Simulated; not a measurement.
Geometry relaxation of Al₄Ni₄HO (part 2 of 2)

The same run, continued: Al₄Ni₄HO (slab, 10 atoms in the cell); DFT PBEsol, scalar-relativistic, plane waves, PAW, no spin polarisation; cutoff 420 eV, 10×7×1 k-mesh, Gaussian smearing of 0.1 eV. The structure derives from an entry of the Crystallography Open Database. The input holds or restrains some coordinates. It belongs to a series of runs on one base structure; here: OH put at a hollow Al-Ni-Al site.

Geometry of the input (Å; fractional positions):
```
2.8622  0.0000  0.0000
0.0000  4.0477  0.0000
0.0000  0.0000  25.9516
Al 0.0000  0.5000  0.3275
Ni 0.5000  0.0000  0.3275
Al 0.0000  0.0000  0.4055
Ni 0.5000  0.5000  0.4055
Al 0.0000  0.5000  0.4833
Ni 0.5000  0.0000  0.4823
Al 0.0000  0.0000  0.5640
Ni 0.5000  0.5000  0.5567
O  0.5000  0.1667  0.6087
H  0.4880  0.2651  0.6426
```

```
WARN: The output density's exchange-correlation potential varies sharply where the density is thin. Do not read a vacuum level from v_tot or v_xc, or from such a field of the output density. On a cell that repeats whose density bears no net charge and no dipole along the vacuum's axis use v_es (v_loc + v_h of the components); under efield.dipole_correction with no amplitude use v_es + v_field, which holds any external_charges[].barrier, or the levels of the report's work_function block, which leave it out; under a non-zero efield.amplitude the vacuum is tilted and has no level; on a cell that repeats and bears such a dipole with no correction it is tilted too, and efield.dipole_correction with no amplitude gives each side of its ramp a level where efield: is served; in a cell that repeats whose density bears a net charge (total_charge, or a fill off its count) it is curved and has none; of a slab under crystal.periodic whose density bears no net charge use v_es, which has a level on each side, short of where the two are joined; of another it falls or rises all the way out and has none; of a slab beside external_charges read slab_vacuum_level instead, which it has where they leave it neutral. The grid or the basis barely resolves most such structure, and the values can differ between equally converged runs; as a rule a tighter scf.convergence.dr2_threshold does not remove it. Where the density itself ripples (under the LDA too) a higher basis.ecutwfc lessens it. The files hold the spikes' plane waves up to the density's cutoff. Files: v_tot_of_output_density and the like, and their columns of v_z.tsv (output.write_potential); v_xc_of_output_density and the like, and their columns of v_comp_z.tsv (output.write_potential_components). Measured: with its Gaussian average of σ = 0.25 Å subtracted twice, the exchange-correlation potential is over 0.1 eV at 38 of the grid points where the equally averaged density (valence and model cores) is under 1e-3 e/Å³, and 0.129 eV at the most among them, at an averaged density of 9.7e-4 e/Å³. The input density's (outcome.potential() and, of a run that writes arrays, v_tot and v_xc) is over 0.1 eV, so measured, at 121 points of its own thin density, 0.330 eV at the most. See output.write_potential in the manual, Limitations
SCF converged after 8 iterations
Free energy (F): -25897.940459 eV
Harris-Foulkes:  -25897.940459 eV  (|F-HF|=2.50e-8)
Internal energy: -25897.925955 eV  (E = F + TS)
E sigma→0 (E₀):  -25897.933207 eV
Entropy (-TS):   -0.014504 eV (-1.450 meV/atom)
Fermi energy:    2.291535 eV
Dipole field:    D = 0.091784 V/Å  (p = 0.152501 e·Å, saw-weighted, corrected)
Work function:   Φ+ = 2.5857 eV   Φ− = 4.9677 eV
Levels:          The Fermi level and band energies are counted from a zero that moves with the ramp; work functions are not
--- Per-component energies (eV) ---
  E_band       = -2371.286046
  E_kinetic    = 1431.084733
  E_local      = -143348.025870  (includes V_loc(G=0)·N_el)
  E_nonlocal   = 2648.657055
  E_hartree    = 69863.227430
  E_xc         = -579.784582
  E_vxc        = -662.229274  (∫ρ·V_xc dr)
  E_paw        = -8366.949611  (= ΣΔE_a)
  E_vpaw       = -2173.312072  (= ΣTr[D̂ρ^β])
  E_aug_tail   = 0.003083  (compensation charges beyond the density's cutoff)
  E_efield     = 0.006999  (sawtooth field / dipole correction)
  E_vefield    = 6.042591  (∫n·V_field dr)
  E_ewald      = 52452.953809
  E_core_change = 0.900999  (= ΣΔE_core)
  E_smearing   = -0.014504  (= −TS)
  E_closure    = 0.000000  (closes the sum)
  Σ components = -25897.940459   (vs F -25897.940459, Δ=0.00e0)
--- Forces (eV/Å), atoms counted from 1 ---
  atom   1  Al     0.00000212    -0.01623305    -0.56865747
  atom   2  Ni     0.00000316     0.02762748     0.68749139
  atom   3  Al     0.00001964    -0.11409763    -0.23693071
  atom   4  Ni     0.00002124     0.09846229     0.12607723
  atom   5  Al     0.00000193    -0.00380455     0.00030730
  atom   6  Ni     0.00000671     0.00881193     0.00349427
  atom   7  Al     0.00046230     0.00847637     0.00922950
  atom   8  Ni     0.00017664    -0.00123734    -0.00208110
  atom   9  O     -0.00051576    -0.00400845    -0.01213002
  atom  10  H     -0.00017680    -0.00390239    -0.00681282
  max |Σ_I F_I| component: 9.47e-5 eV/Å
--- Band table (eV; the first three rows and the last of 36) ---
  k-point 0: bands = ["-100.7890", "-100.6851", "-100.5386", "-100.3161", "-61.3613", "-61.3410", "-61.3383", "-61.2631", "-61.2299", "-61.2285", "-61.1511", "-61.1153", "-61.0362", "-60.9910", "-60.8679", "-60.7471", "-19.6197", "-8.6247", "-8.0049", "-6.5828", "-4.7211", "-3.6167", "-2.6531", "-2.6384", "-1.3321", "-1.1563", "-1.0097", "-0.7638", "-0.7341", "-0.6252", "-0.5020", "0.0813", "0.2367", "0.2591", "0.3037", "0.4398", "0.5042", "0.5655", "0.7973", "0.8529", "0.8987", "1.0348", "1.0713", "1.1485", "1.2284", "1.8896", "2.7767", "4.2067", "4.4476", "4.7717", "5.2912", "5.3586", "5.9627", "6.3687", "6.6174", "6.8986"]
  k-point 1: bands = ["-100.7890", "-100.6851", "-100.5386", "-100.3161", "-61.3613", "-61.3410", "-61.3383", "-61.2632", "-61.2299", "-61.2286", "-61.1511", "-61.1153", "-61.0361", "-60.9910", "-60.8679", "-60.7471", "-19.6131", "-8.4934", "-7.9259", "-6.4522", "-4.6566", "-3.6232", "-2.8597", "-2.6362", "-1.8951", "-1.6464", "-1.0543", "-0.8059", "-0.5967", "-0.4835", "-0.2609", "0.0187", "0.1964", "0.2542", "0.2681", "0.4250", "0.4867", "0.5509", "0.8038", "0.8609", "0.8850", "0.8981", "0.9969", "1.1586", "1.3985", "1.9046", "2.3780", "3.4976", "4.4456", "5.3957", "5.5375", "5.8306", "6.2119", "6.6658", "6.7900", "7.4162"]
  k-point 2: bands = ["-100.7889", "-100.6850", "-100.5386", "-100.3161", "-61.3614", "-61.3412", "-61.3384", "-61.2634", "-61.2299", "-61.2287", "-61.1511", "-61.1153", "-61.0358", "-60.9912", "-60.8679", "-60.7471", "-19.5983", "-8.2612", "-7.5730", "-6.0402", "-4.5249", "-4.1572", "-3.3693", "-2.6769", "-2.6313", "-1.8400", "-1.3999", "-0.7540", "-0.5163", "-0.3261", "-0.1848", "-0.1060", "0.1367", "0.1811", "0.2103", "0.4044", "0.4503", "0.4537", "0.6306", "0.8003", "0.8319", "0.8901", "0.9396", "1.1791", "1.4816", "1.9824", "2.3982", "2.8938", "4.3074", "4.9350", "5.9097", "6.5697", "6.9606", "7.2050", "7.8251", "7.9852"]
  k-point 35: bands = ["-100.7874", "-100.6835", "-100.5371", "-100.3146", "-61.3633", "-61.3593", "-61.3391", "-61.2614", "-61.2543", "-61.2267", "-61.1757", "-61.1133", "-61.0336", "-60.9891", "-60.8920", "-60.7451", "-19.1542", "-7.3737", "-5.6085", "-3.4798", "-3.4669", "-3.0559", "-2.5264", "-2.4791", "-2.1531", "-1.6738", "-1.2123", "-0.9324", "-0.6508", "-0.5968", "-0.3648", "-0.0872", "0.0295", "0.1055", "0.2347", "0.2511", "0.5699", "0.5736", "0.7475", "0.8763", "1.0093", "1.2922", "1.3461", "1.4679", "1.6285", "1.7371", "1.8220", "2.1972", "4.2480", "4.7043", "4.8692", "5.3055", "5.9766", "6.2247", "6.8640", "7.2130"]
--- Relaxed structure (12 steps of the walk, 11 accepted, 0 SCFs on fresh bases) ---
  F+E_penalty+E_count = -25897.94045899 eV   max|allowed force component| = 1.213e-2 eV/Å
  atoms:
    - { symbol: Al, position: [0.0, 0.5, 0.32753317030000006] }
    - { symbol: Ni, position: [0.5, 0.0, 0.32753317030000006] }
    - { symbol: Al, position: [0.0, 0.0, 0.4055190752000001] }
    - { symbol: Ni, position: [0.5, 0.5, 0.4055190752000001] }
    - { symbol: Al, position: [3.3790712577983012e-6, 0.48583916188119336, 0.4807036025696848] }
    - { symbol: Ni, position: [0.5000045587847057, -0.013250462248047233, 0.48697610924460144] }
    - { symbol: Al, position: [4.281968485533456e-5, -0.01801565009749963, 0.5708759377311257] }
    - { symbol: Ni, position: [0.500001255664553, 0.4906007116237042, 0.5521864918975995] }
    - { symbol: O, position: [0.500131853293343, 0.10058462258677377, 0.6187799840778582] }
    - { symbol: H, position: [0.5002242058536994, 0.2889301844369816, 0.6426280665506824] }
```

Trajectory as extended XYZ (Å, eV, eV/Å), 10 of the 12 frames kept, from step=1 to step=12:
```
10
Lattice="2.8622 0.0000 0.0000 0.0000 4.0477 0.0000 0.0000 0.0000 25.9516" Properties=species:S:1:pos:R:3:forces:R:3 step=1 energy=-25897.71301
Al    0.0000    2.0239    8.5000    0.0000  -0.0090  -0.5381
Ni    1.4311    0.0000    8.5000   -0.0001   0.0275   0.6546
Al    0.0000    0.0000   10.5239    0.0001  -0.0167  -0.5478
Ni    1.4311    2.0239   10.5239    0.0003   0.0679   0.3379
Al    0.0000    2.0239   12.5435    0.0007  -0.0569  -0.2773
Ni    1.4311    0.0000   12.5169    0.0023  -0.1514   0.6224
Al    0.0000    0.0000   14.6359    0.0192  -0.5359  -0.2612
Ni    1.4311    2.0239   14.4483    0.0087   1.2913  -1.3237
O     1.4311    0.6746   15.7959   -0.0537  -0.7784   0.7923
H     1.3967    1.0731   16.6759    0.0226   0.1613   0.5408
10
Lattice="2.8622 0.0000 0.0000 0.0000 4.0477 0.0000 0.0000 0.0000 25.9516" Properties=species:S:1:pos:R:3:forces:R:3 step=2 energy=-25897.81418
Al    0.0000    2.0239    8.5000    0.0000  -0.0091  -0.5487
Ni    1.4311    0.0000    8.5000   -0.0001   0.0273   0.6476
Al    0.0000    0.0000   10.5239    0.0000  -0.0339  -0.4756
Ni    1.4311    2.0239   10.5239    0.0002   0.0515   0.2758
Al    0.0000    2.0100   12.5202    0.0002  -0.0543  -0.1792
Ni    1.4310   -0.0163   12.5461    0.0014  -0.0842   0.4646
Al   -0.0008   -0.0010   14.6533    0.0183  -0.3389  -0.1406
Ni    1.4309    2.0424   14.4154    0.0054   0.8631  -0.9268
O     1.4298    0.6907   15.8220   -0.0542  -0.4550   0.7332
H     1.4005    1.0961   16.7081    0.0288   0.0322   0.1510
10
Lattice="2.8622 0.0000 0.0000 0.0000 4.0477 0.0000 0.0000 0.0000 25.9516" Properties=species:S:1:pos:R:3:forces:R:3 step=3 energy=-25897.91344
Al    0.0000    2.0239    8.5000    0.0000  -0.0075  -0.5618
Ni    1.4311    0.0000    8.5000   -0.0001   0.0221   0.6389
Al    0.0000    0.0000   10.5239   -0.0003  -0.0712  -0.2790
Ni    1.4311    2.0239   10.5239   -0.0004   0.0351   0.1423
Al   -0.0002    1.9877   12.4785    0.0000  -0.0138  -0.0440
Ni    1.4309   -0.0340   12.6418   -0.0004   0.0876  -0.0140
Al   -0.0019    0.0163   14.7297    0.0086   0.0757   0.0293
Ni    1.4307    2.0948   14.3468   -0.0017   0.1419   0.0227
O     1.4267    0.7498   15.9091   -0.0167  -0.3065   0.0818
H     1.4138    1.1864   16.7830    0.0111   0.0358  -0.0154
10
Lattice="2.8622 0.0000 0.0000 0.0000 4.0477 0.0000 0.0000 0.0000 25.9516" Properties=species:S:1:pos:R:3:forces:R:3 step=5 energy=-25897.92803 accepted=F
Al    0.0000    2.0239    8.5000    0.0000  -0.0114  -0.5616
Ni    1.4311    0.0000    8.5000    0.0000   0.0236   0.6499
Al    0.0000    0.0000   10.5239    0.0000  -0.0744  -0.2185
Ni    1.4311    2.0239   10.5239    0.0000   0.0664   0.1181
Al    0.0000    1.9872   12.4729   -0.0001  -0.0060  -0.0343
Ni    1.4311   -0.0289   12.6572   -0.0001   0.0126  -0.0041
Al   -0.0004   -0.0029   14.8009   -0.0062  -0.0581  -0.2024
Ni    1.4310    2.0495   14.3303   -0.0006   0.1683   0.2039
O     1.4281    0.6369   15.9891    0.0077  -0.0983   0.1135
H     1.4268    1.2472   16.7554   -0.0007  -0.0228  -0.0646
10
Lattice="2.8622 0.0000 0.0000 0.0000 4.0477 0.0000 0.0000 0.0000 25.9516" Properties=species:S:1:pos:R:3:forces:R:3 step=6 energy=-25897.93684
Al    0.0000    2.0239    8.5000   -0.0001  -0.0102  -0.5617
Ni    1.4311    0.0000    8.5000    0.0000   0.0227   0.6553
Al    0.0000    0.0000   10.5239   -0.0006  -0.0609  -0.2423
Ni    1.4311    2.0239   10.5239   -0.0009   0.0625   0.1462
Al   -0.0004    1.9945   12.4786   -0.0001  -0.0019   0.0077
Ni    1.4307   -0.0197   12.6474    0.0001   0.0032  -0.0238
Al   -0.0013    0.0080   14.7600   -0.0023   0.0012   0.0293
Ni    1.4304    2.0730   14.3498   -0.0001  -0.0096  -0.0234
O     1.4278    0.5999   15.9763    0.0026   0.0671   0.1281
H     1.4254    1.2159   16.7407    0.0014  -0.0742  -0.1152
10
Lattice="2.8622 0.0000 0.0000 0.0000 4.0477 0.0000 0.0000 0.0000 25.9516" Properties=species:S:1:pos:R:3:forces:R:3 step=7 energy=-25897.93857
Al    0.0000    2.0239    8.5000   -0.0001  -0.0114  -0.5625
Ni    1.4311    0.0000    8.5000    0.0000   0.0234   0.6611
Al    0.0000    0.0000   10.5239   -0.0004  -0.0652  -0.2402
Ni    1.4311    2.0239   10.5239   -0.0007   0.0718   0.1421
Al   -0.0003    1.9921   12.4778   -0.0001  -0.0037   0.0079
Ni    1.4308   -0.0219   12.6455    0.0000  -0.0003  -0.0116
Al   -0.0009   -0.0011   14.7721   -0.0013   0.0053   0.0304
Ni    1.4306    2.0616   14.3462    0.0001  -0.0151  -0.0230
O     1.4290    0.5661   15.9967    0.0019  -0.0433  -0.0367
H     1.4276    1.2314   16.7140    0.0006   0.0385   0.0324
10
Lattice="2.8622 0.0000 0.0000 0.0000 4.0477 0.0000 0.0000 0.0000 25.9516" Properties=species:S:1:pos:R:3:forces:R:3 step=8 energy=-25897.93969
Al    0.0000    2.0239    8.5000    0.0000  -0.0139  -0.5645
Ni    1.4311    0.0000    8.5000    0.0000   0.0257   0.6688
Al    0.0000    0.0000   10.5239    0.0000  -0.0866  -0.2389
Ni    1.4311    2.0239   10.5239    0.0000   0.0851   0.1337
Al    0.0000    1.9804   12.4763    0.0001   0.0044  -0.0012
Ni    1.4311   -0.0346   12.6433   -0.0002  -0.0049  -0.0053
Al   -0.0001   -0.0263   14.7879   -0.0004   0.0000   0.0110
Ni    1.4311    2.0334   14.3388   -0.0002   0.0050   0.0005
O     1.4308    0.5160   16.0169    0.0011   0.0493   0.0575
H     1.4310    1.2351   16.6867   -0.0004  -0.0641  -0.0616
10
Lattice="2.8622 0.0000 0.0000 0.0000 4.0477 0.0000 0.0000 0.0000 25.9516" Properties=species:S:1:pos:R:3:forces:R:3 step=10 energy=-25897.94038
Al    0.0000    2.0239    8.5000    0.0000  -0.0161  -0.5682
Ni    1.4311    0.0000    8.5000    0.0000   0.0279   0.6813
Al    0.0000    0.0000   10.5239    0.0001  -0.1113  -0.2426
Ni    1.4311    2.0239   10.5239    0.0001   0.0969   0.1238
Al    0.0000    1.9677   12.4745    0.0000   0.0035  -0.0012
Ni    1.4311   -0.0507   12.6389    0.0000  -0.0030  -0.0046
Al    0.0002   -0.0639   14.8023    0.0007  -0.0017   0.0015
Ni    1.4311    1.9948   14.3310    0.0003   0.0056   0.0013
O     1.4317    0.4368   16.0390   -0.0008   0.0202   0.0273
H     1.4322    1.1881   16.6718   -0.0003  -0.0219  -0.0185
10
Lattice="2.8622 0.0000 0.0000 0.0000 4.0477 0.0000 0.0000 0.0000 25.9516" Properties=species:S:1:pos:R:3:forces:R:3 step=11 energy=-25897.94038
Al    0.0000    2.0239    8.5000    0.0000  -0.0161  -0.5682
Ni    1.4311    0.0000    8.5000    0.0000   0.0279   0.6812
Al    0.0000    0.0000   10.5239    0.0001  -0.1112  -0.2426
Ni    1.4311    2.0239   10.5239    0.0001   0.0969   0.1237
Al    0.0000    1.9677   12.4745    0.0000   0.0035  -0.0012
Ni    1.4311   -0.0507   12.6389    0.0000  -0.0030  -0.0045
Al    0.0002   -0.0639   14.8023    0.0007  -0.0017   0.0015
Ni    1.4311    1.9948   14.3310    0.0003   0.0056   0.0014
O     1.4317    0.4368   16.0390   -0.0008   0.0201   0.0272
H     1.4322    1.1881   16.6718   -0.0003  -0.0219  -0.0185
10
Lattice="2.8622 0.0000 0.0000 0.0000 4.0477 0.0000 0.0000 0.0000 25.9516" Properties=species:S:1:pos:R:3:forces:R:3 step=12 energy=-25897.94046
Al    0.0000    2.0239    8.5000    0.0000  -0.0162  -0.5687
Ni    1.4311    0.0000    8.5000    0.0000   0.0276   0.6875
Al    0.0000    0.0000   10.5239    0.0000  -0.1141  -0.2369
Ni    1.4311    2.0239   10.5239    0.0000   0.0985   0.1261
Al    0.0000    1.9665   12.4750    0.0000  -0.0038   0.0003
Ni    1.4311   -0.0536   12.6378    0.0000   0.0088   0.0035
Al    0.0001   -0.0729   14.8151    0.0005   0.0085   0.0092
Ni    1.4311    1.9858   14.3301    0.0002  -0.0012  -0.0021
O     1.4315    0.4071   16.0583   -0.0005  -0.0040  -0.0121
H     1.4317    1.1695   16.6772   -0.0002  -0.0039  -0.0068
```

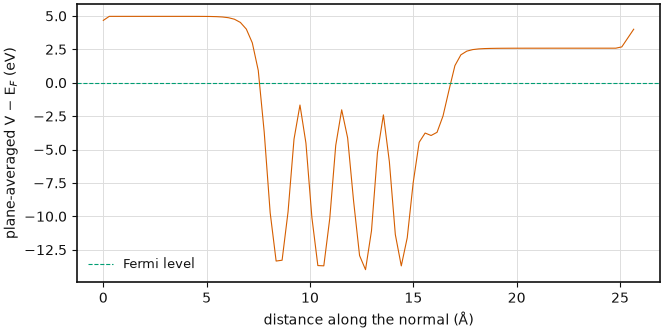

Fig. 1: Plane average of the electrostatic potential energy of an electron across the cell, from the Fermi level. The vacuum level lies 2.59 eV above the Fermi level on the upper side and 4.97 eV on the lower.

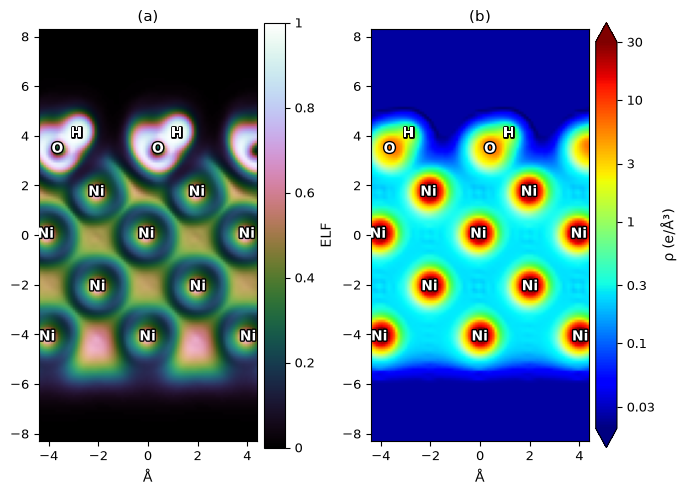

Fig. 2: (a) ELF; (b) valence electron density on the (100) plane of the calculation cell, a cut from vacuum to vacuum. Ni–O (2.34 Å): the density is about 0.29 e/Å³ at the midpoint; the ELF peaks at about 0.80 in the valence shell of O, 0.6 Å from its nucleus, and drops to about 0.10 between the two atoms (a polar contact without a shared pair, in a metal). The density dies away to nearly zero in the vacuum. The strong features right at Ni lie inside the PAW spheres (semicore, d or f shells) and say nothing about bonding. The fields are those of the smooth PAW valence density.

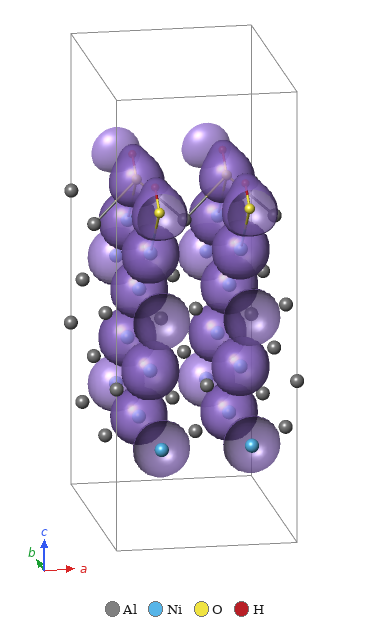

Fig. 3: Isosurface of the valence electron density at 0.6 e/Å³ (purple), seen slightly off an axis. Sticks mark near contacts. At this value the density breaks into separate islands; it holds about 75 % of the electrons treated as valence (semicore included). It is pinched off along the Al–O (1.96 Å) and Ni–O (2.34 Å) contacts. On the grid the lowest density along these lines, outside the cores, is 2.1 e/Å³ (O–H, 0.98 Å), 0.41 e/Å³ (Al–O, 1.96 Å) and 0.29 e/Å³ (Ni–O, 2.34 Å).

Summary:

| quantity | value |
| --- | --- |
| outcome | converged under the restraints of the input |
| electrons treated | 91 |
| free energy | −25897.9405 eV |
| work function, top face | 2.59 eV |
| work function, bottom face | 4.97 eV |
| Fermi energy | 2.292 eV |
| gap on the k-point mesh | none (metallic) |
| final volume | 300.65 Å³ |
| work function (upper face) | 2.59 eV |
| largest force (length of the vector) at the end, held atoms and coordinates included | 0.688 eV/Å |
| hardware | 4 threads of Intel Xeon (Granite Rapids), 32 GiB of memory available, shared host |
| wall time | 2 min (CPU time 7.8 min) |
| peak memory | 0.97 GiB |

Remarks:

Warnings of the run: the exchange-correlation potential is rough where the density is thin. The run has no spin polarisation, so a magnetic state may lie lower.
